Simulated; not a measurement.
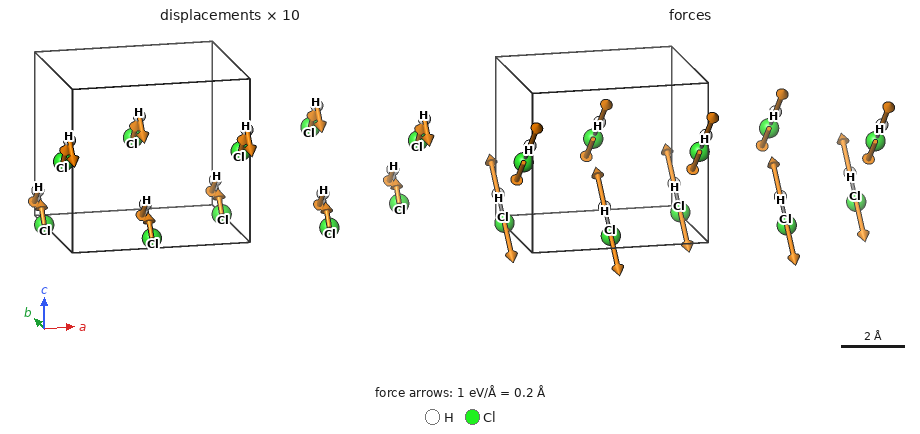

Left: a symmetric starting cell of HCl, with orange arrows for the displacements applied to it (without the part that the change of the cell carries along). Right: the displaced structure with the computed forces. Besides, the cell is strained by −0.9 % along a, −2.3 % along b, −2.5 % along c (volume −5.6 %). The picture is a ball-and-stick view of the conventional cell (2 times the calculation's cell), repeated 2 × 1 × 1 with one cell outlined, seen slightly off an axis. Lengths and directions refer to the drawn axes.

Level of theory: DFT PBE, scalar-relativistic, plane waves, PAW. (plane-wave cutoff 420 eV; k-point mesh 6 × 6 × 4; occupations gaussian; smearing width 0.02 eV; no spin polarisation)

Q: Where do the forces point?

A: Atoms are displaced by 0.10 Å relative to the cell. No relaxation follows. The starting cell wasn't computed here and needn't be at equilibrium, so the pressure needn't be due to the change alone. The pressure is 14.4 GPa (not all of it need come from the change, since the unchanged cell can be under pressure at this level too). The principal stresses (compression positive) are 23.3 GPa along b, 18.5 GPa along c, 1.3 GPa along a. The largest forces, 8 eV/Å, act on H and Cl. The forces point partly back along the displacements (cosine −0.44). Some distances before and after: Cl–H 1.250 → 1.129 Å. The space group stays Cmc2_1 (No. 36).

The PBE single point behind this (4 atoms in its input) took 3.8 s on one thread (processor not recorded). The program was a development build.
